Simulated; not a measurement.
The structure in question:

```yaml
crystal:
  lattice:
    - [2.98399, 0.00000, 0.00000]
    - [0.00000, 2.98399, 0.00000]
    - [0.00000, 0.00000, 4.11450]
  atoms:
    - { symbol: Ta, position: [0.00000, 0.00000, 0.00000] }
    - { symbol: Ta, position: [0.50000, 0.50000, 0.50000] }
```

Question: Before looking at a picture, describe the arrangement of atoms.

Answer: The element is tantalum. The atoms follow space group I4/mmm (No. 139); the Bravais lattice is body-centred tetragonal. The cell holds two atoms. About every Ta there are twelve Ta in a cuboctahedral arrangement at 2.95 to 2.98 Å. The bonds build a three-dimensional framework.

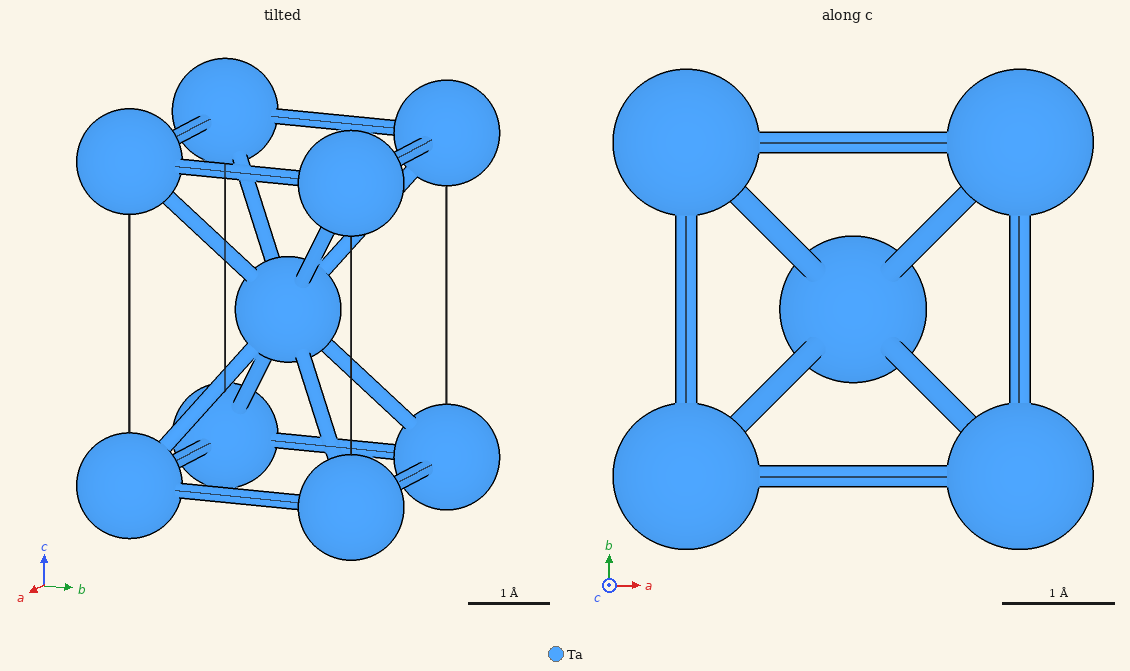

View slightly off an axis and along the c axis, drawn as a ball-and-stick model. The conventional unit cell is drawn as a box. Colours: tantalum blue.

The structure comes from a structure as deposited in the Crystallography Open Database. The cell was then strained or its atoms displaced on purpose. A calculation with the program used it as input.

Cost: the r2SCAN single point behind this needed 15 s on one thread of Arm Neoverse V1, with a peak memory of 0.52 GiB. Command: `dft run input.yaml --threads 1 --pin off --max-ram 2560MiB --backend cpu --events-out ev --progress --plain --runs-dir out`. The host was shared, and the program was a development build.
